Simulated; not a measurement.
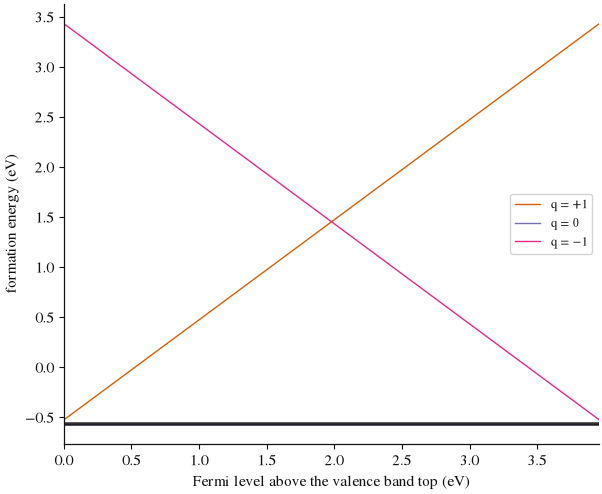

Calculation: charge states of a point defect in a periodic supercell, each relaxed, energies over the elements' standard states with the Fermi level at the host's valence band top, point-charge and potential alignment terms added, no band filling term, levels over that top; plane waves with PAW datasets; energies extrapolated to zero smearing. Level: PBE, allowed.

host atoms in supercell 40; wave cutoff 420 eV; k mesh 2×2×2; occupations Gaussian; smearing width 0.01 eV; k shift (0.5, 0.5, 0.5) (mesh steps); start displacement 0 Å; defect kind substitution; removed element Nb; added element Ta; defect place (0.8558, 0.8558, 0.8558) (fraction of the host cell vector); host gap 3.955 eV; static dielectric xx yy zz (31.68, 31.68, 12.96).

Cell as given: a = 5.690 Å, b = 5.690 Å, c = 5.690 Å, α = 54.90°, β = 54.90°, γ = 54.90°; 10 atoms.

Formation energy of each charge state against the Fermi level for substitution (removed Nb, added Ta) in LiNbO₃. The thick line follows the lowest charge state; the axis spans the host's computed gap.

Of the charges run, 0 is the lowest at every Fermi level in the gap, so no transition level between them lies inside it. Of the charges run, the lowest is 0 at the valence band top, 0 at mid-gap and 0 at the conduction band bottom, 3.96 eV higher. With the Fermi level at mid-gap the formation energy is −0.6 eV against the elements' standard states.

Keep in mind: charged cell in a neutralising background; coarse k mesh; fractional moment from partly filled bands; narrow smearing for a metal; small supercell; symmetry that the supercell leaves at the site kept.

Wall time of the runs with 40 atoms in the input: PBE single point, 1.5 s on 4 threads of Intel Xeon 6975P-C (Granite Rapids); PBE relaxation (3 runs), 45 s to 2.5 min each on 4 threads of Arm Neoverse V1. Launch command: `dft run input.yaml --threads 4 --pin off --max-ram 10240MiB --backend cpu --events-out ev --progress --plain --runs-dir out`. This isn't a like-for-like benchmark. The machines were shared with other jobs. The program was a development build.
